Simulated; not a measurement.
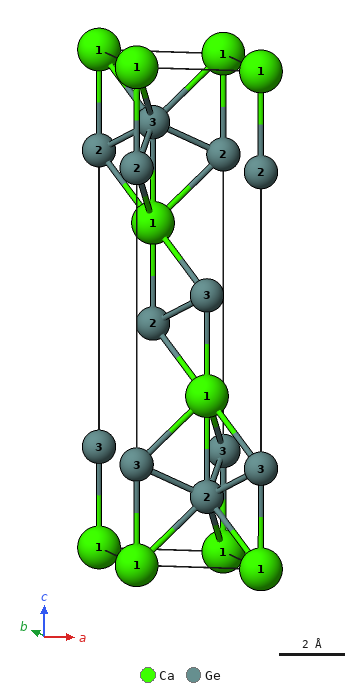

This is solid CaGe2 (set up in R-3m). A ball-and-stick model of the conventional cell (3 times the calculation's cell), seen slightly off an axis. Lengths and directions refer to the drawn axes.

These are results of DFT PBEsol, scalar-relativistic, plane waves, PAW, not measurements. Settings: plane-wave cutoff 420 eV; occupations gaussian; smearing width 0.1 eV; no spin polarisation. The k-mesh is chosen for each cell (12×12×12, 15×15×15).

Now this is done to it. The crystal is put under a hydrostatic pressure of 15 GPa. Cell and atoms are relaxed at that pressure.

> What is the effect?

The volume changes by −16.8 %, with a = b 3.950 → 3.712 Å (−6.0 %), c 15.587 → 14.688 Å (−5.8 %). The largest moves relative to the cell, 0.038 Å, are those of Ge2 and Ge3. Ge2 goes along −c. Ca stays in place. Some distances before and after: Ca–Ge 3.062 → 2.856 Å, Ca–Ge 3.152 → 3.008 Å, Ge–Ge 2.535 → 2.418 Å. The space group stays R-3m (No. 166). It costs 157 meV per atom. (The two runs use different k-meshes.) Pressure: 0.0 GPa before, 15.0 GPa after. Both are metals.

The changed structure in the same view:

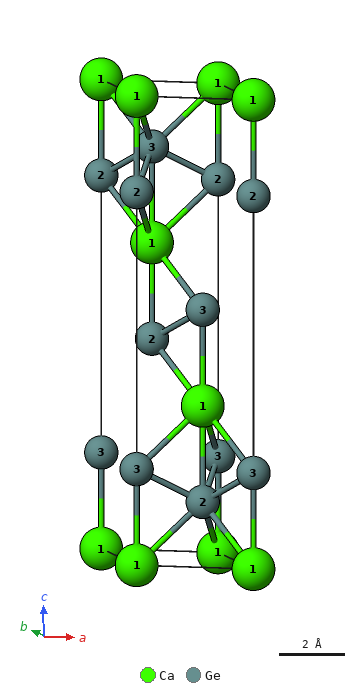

Of two of the runs behind this (inputs of 3 atoms), the shorter took 55 s of wall time and the longer 58 s, on one thread (processor not recorded). For example: PBEsol cell relaxation, 58 s. The program was a development build.
